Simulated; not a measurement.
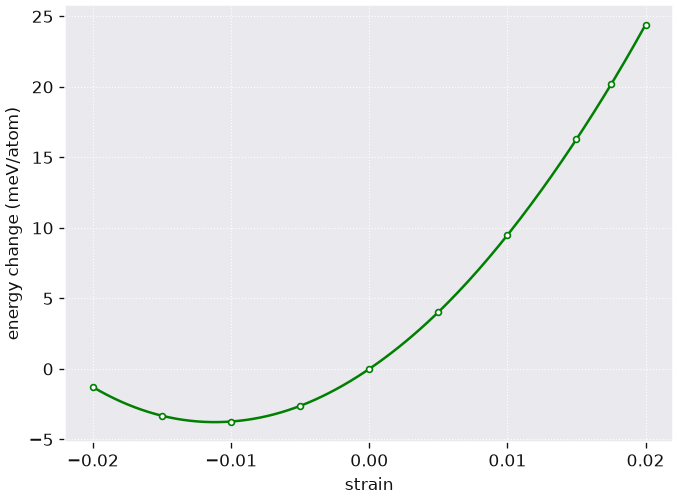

The picture above shows the energy change against strain.

Computed with an electronic-structure code: homogeneous strain of a crystal along one Voigt pattern with engineering shear, fractional coordinates fixed, by plane-wave density functional theory with PAW datasets, free energies less that of the undisturbed cell; scalar-relativistic. Level: LDA, no spin polarisation.

For which of these solids was it computed?
A. SnSe, Fm-3m (No. 225), 27.3 Å³/atom, strain pattern [0, 0, 0, 0, 1, 0]
B. AlGaN₂, P-4m2 (No. 115), 10.9 Å³/atom, strain pattern [1, 1, 0, 0, 0, 0]
C. SnO₂, R-3m (No. 166), 14.5 Å³/atom, strain pattern [0, 0, 1, 0, 0, 0]

B, AlGaN₂: energy change from −3.73 meV/atom to 24.41 meV/atom. The others give: SnO₂, energy change from −25.20 meV/atom to 53.92 meV/atom; SnSe, energy change from 0.00 meV/atom to 0.63 meV/atom.

For AlGaN₂, limits of the calculation: reference crystal is not relaxed.

For SnO₂, limits of the calculation: reference crystal is not relaxed.

For SnSe, limits of the calculation: reference crystal is not relaxed.

Run times: 29 of the runs behind this (LDA single point; inputs of 2 to 4 atoms) took 1.6 to 22 s of wall time each (median 16 s), on one thread of Intel Xeon Platinum 8375C (Ice Lake) or Intel Xeon at 2.5 GHz (Skylake/Cascade Lake). The hosts were shared with other jobs. The program was a development build.
